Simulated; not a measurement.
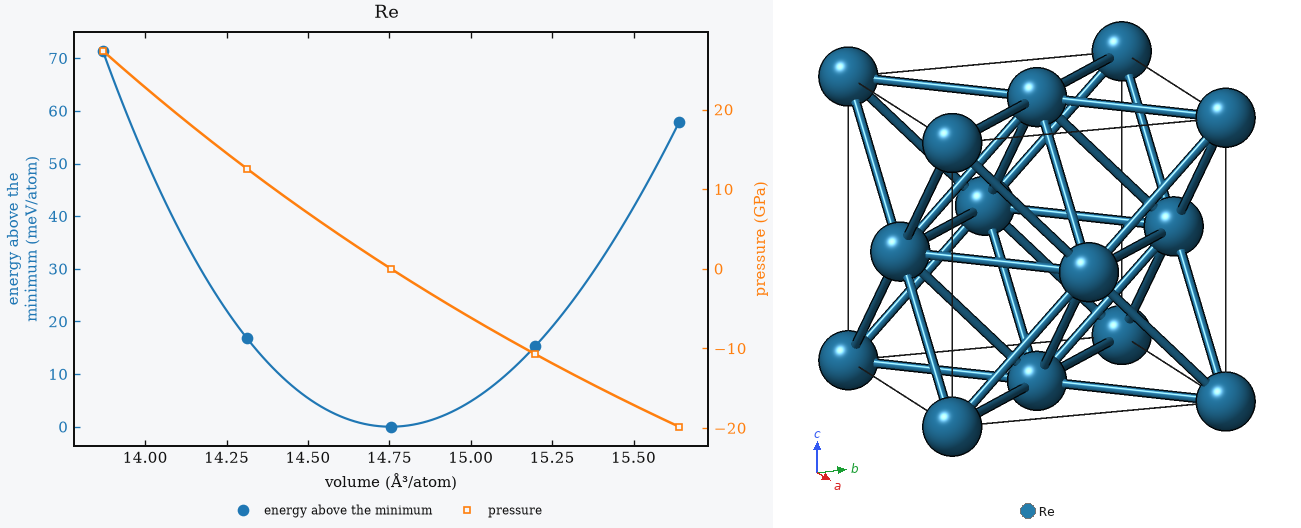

How it was computed, with an electronic-structure code: third-order Birch-Murnaghan fit to density functional energies at scaled volumes of the given relaxed cell, shape and atoms relaxed at each volume (as far as symmetry leaves them free); energies count from the fitted minimum; plane waves with PAW datasets, Γ-centred k mesh. Level: r2SCAN, no spin polarisation.

- wave cutoff: 500 eV
- k mesh: 18×18×18
- occupations: Gaussian
- smearing width: 0.1 eV

Cell as given: a = 2.753 Å, b = 2.753 Å, c = 2.753 Å, α = 60.00°, β = 60.00°, γ = 60.00°; 1 atom.

**Figure.** Energy above the minimum and pressure against volume for Re, space group Fm-3m (No. 225). The conventional cell is drawn beside the plot.

A third-order Birch–Murnaghan fit gives V0 = 14.75 Å³/atom, B0 = 387 GPa and B′ = 4.4. The energy above the minimum is 71.4 meV/atom at volume 13.870 Å³/atom and 57.9 meV/atom at 15.640 Å³/atom; the lowest computed point is at volume 14.755 Å³/atom (0.0 meV/atom), and no other minimum shows. The pressure falls from 27.37 GPa at volume 13.870 Å³/atom to −19.85 GPa at 15.640 Å³/atom, and changes sign near 14.75 Å³/atom. The solid is metallic at every point.

Timing: one of the runs behind this, the r2SCAN cell relaxation, took 18 s of wall time on one thread of Arm Neoverse V2, with a peak memory of 0.38 GiB. The command was `dft run input.yaml --threads 1 --pin off --max-ram 2560MiB --backend cpu --events-out ev --progress --plain --runs-dir out`. The host was shared, so the time is rough. The program was a development build.
